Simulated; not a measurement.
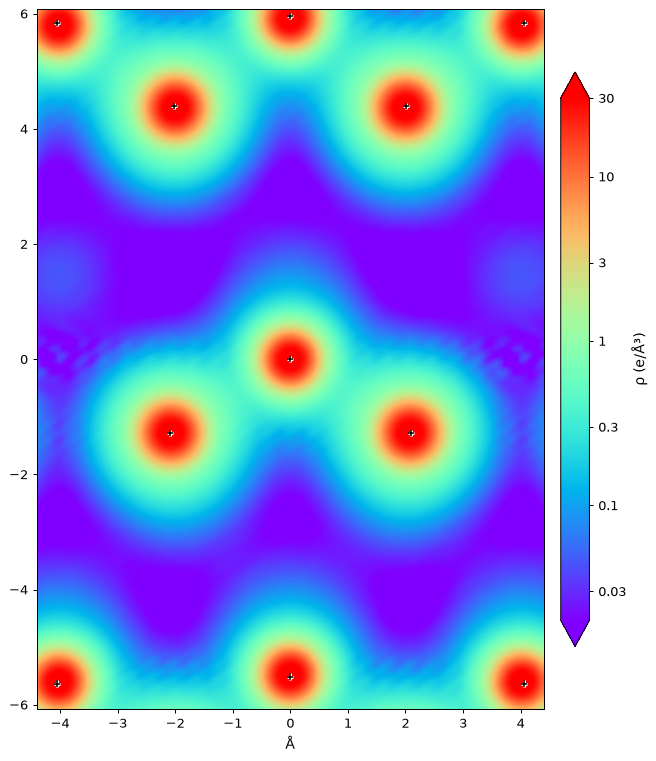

The valence pseudo-density on a plane through atoms (crosses mark nuclei in the plane).

The calculation used DFT PBE, scalar-relativistic, plane waves, PAW.

Candidates:
A. Zn₇Se₈ (cell charge −1, with a compensating background) (cell with a defect), a = 8.11 Å, b = 8.11 Å, c = 8.11 Å, α = 60.00°, β = 60.00°, γ = 60.00°. Spin-polarised.
B. GeSe₂, a = 6.04 Å, b = 6.04 Å, c = 9.70 Å, α = 90.00°, β = 90.00°, γ = 90.00°. Space group I-42d; a structure from a database of computed crystals, not necessarily the ambient phase.
C. TiAl₃, a = 2.84 Å, b = 4.68 Å, c = 4.90 Å, α = 90.00°, β = 90.00°, γ = 90.00°. Space group Pmm2; a structure from a database of computed crystals, not necessarily the ambient phase; computed without spin polarisation.

> Which candidate gave the map?

Candidate A: Zn₇Se₈ on the (011̄) plane of the calculation cell, which holds Zn and Se. Zn–Se (2.46 Å): ρ at the midpoint is about 0.46 e/Å³. Zn–Se (2.50 Å): the density is about 0.44 e/Å³ at the midpoint.

Wall-clock times: PBE cell relaxation (6 atoms), 38 s on 4 threads of Arm Neoverse V1; PBE single point (4 atoms), 75 s on one thread of AMD EPYC (Zen 3); PBE relaxation (15 atoms), 6.9 min on 4 threads of AMD EPYC (Zen 3). The times give a sense of scale, and aren't a controlled comparison. The hosts were shared, and the program was a development build.
